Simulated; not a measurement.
This input was run:

```
crystal:
  lattice:
    - [-2.19005004, 2.19005004, 4.67624206]
    - [2.19005004, -2.19005004, 4.67624206]
    - [2.19005004, 2.19005004, -4.67624206]
  atoms:
    - { symbol: In, position: [0.0, 0.0, 0.0] }
    - { symbol: In, position: [0.75, 0.25, 0.5] }
    - { symbol: Li, position: [0.5, 0.5, 0.0] }
    - { symbol: Li, position: [0.25, 0.75, 0.5] }
    - { symbol: O, position: [0.25, 0.25, 0.0] }
    - { symbol: O, position: [0.0, 0.5, 0.5] }
    - { symbol: O, position: [0.5, 0.0, 0.5] }
    - { symbol: O, position: [0.75, 0.75, 0.0] }
  symmetry: { tolerance: 0.0003 }
kpoints:
  mp_grid: { grid: [8, 8, 8], shift: [0, 0, 0] }
  band_path:
    path:
      - [0.0, 0.0, 0.0]
      - [0.0, 0.0, 0.5]
      - [0.25, 0.25, 0.25]
      - [0.0, 0.5, 0.0]
      - [0.0, 0.0, 0.0]
      - [0.5, 0.5, -0.5]
      - [0.30483453, 0.69516547, -0.30483453]
      - [-0.30483453, 0.30483453, 0.30483453]
      - [0.0, 0.0, 0.0]
      - [0.0, 0.0, 0.5]
      - [-0.10966906, 0.10966906, 0.5]
    npoints: 6
magnetization:
  spin_polarized: false
scf:
  occupations: { method: fermi_dirac, width: 0.0929 }
  lower_state_search: "off"
  max_iter: 200
hamiltonian:
  pseudopotentials: { kind: paw }
  xc: r2scan
basis:
  ecutwfc: 500
  fft_grid_basis: typed
output:
  forces: true
  stress: true
  eigenvalues: true
  bader: true
  populations: true
  elf: true
  write_potential: true
  volumetric_format: npy
  dos:
    e_range: [-12, 8]
    de: 0.05
    projected: { site_lists: { In: [In], Li: [Li], O: [O] } }
checkpoint:
  read: saved_state
```

What does the calculation give for the electronic structure?

There is a gap; over the k points computed it is 1.94 eV. By projected weight, the top eV of the valence band is O 2p almost alone. The upper group of valence states starts about 5.5 eV under the valence-band top (which lies at −1.2 eV on this axis), with a gap beneath it; it holds about 24 electrons a cell. The tallest peak in the window is at −1.7 eV; by projected weight it is O 2p almost alone.

The atoms aren't at rest in this cell (largest force 1.0 eV/Å), so the relaxed material can differ. The cell is at −9 GPa in this functional.

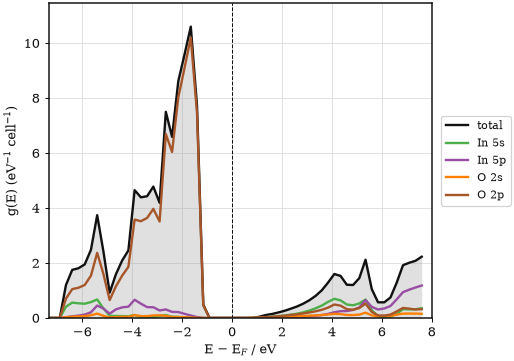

Density of states. Energies are counted from the Fermi level. The partial curves are projected on Löwdin-orthogonalised atomic shells.

The run behind this (8 atoms in its input) needed 96 s (wall time) on one thread (processor not recorded). The program was a development build.
